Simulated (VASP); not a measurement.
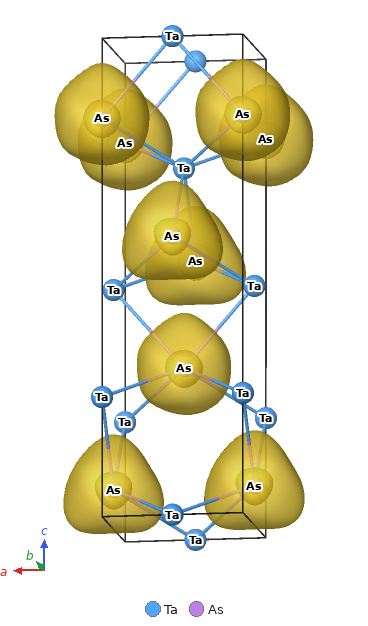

TaAs. Isosurface of the electron localisation function at 0.65 (yellow), seen at an oblique angle. Only the valence region is drawn (cores and ρ < 0.01 e/Å³ removed). Sticks mark near contacts.

Space group I4₁md; a cell that goes back to a database of computed crystals (as listed there, or changed since), not necessarily the ambient phase; computed pressure about −7 GPa in this cell.

All numbers below come from Kohn-Sham DFT of a periodic cell, LDA, VASP PAW LDA potentials, recommended (VASP 6.6.1).

Core electrons are frozen (PAW), and the valence fields are smoothed inside the atomic spheres.

### What do the ELF domains correspond to?

The ELF exceeds this value in four regions wrapped around As (the valence shell of each), counted in one cell of 8 atoms. Regions shared between cells count once. Along the contacts the grid gives the following. Ta–As (2.61 Å): the ELF is about 0.45 at the midpoint.

Timing: the VASP run behind this (4 atoms in its input) needed 6.8 min of wall time on one MPI rank of Intel Xeon 6975P-C (Granite Rapids). Launch command: `mpirun -np 1 vasp_std > vasp.out`. The host was shared with other jobs, which can slow a run.
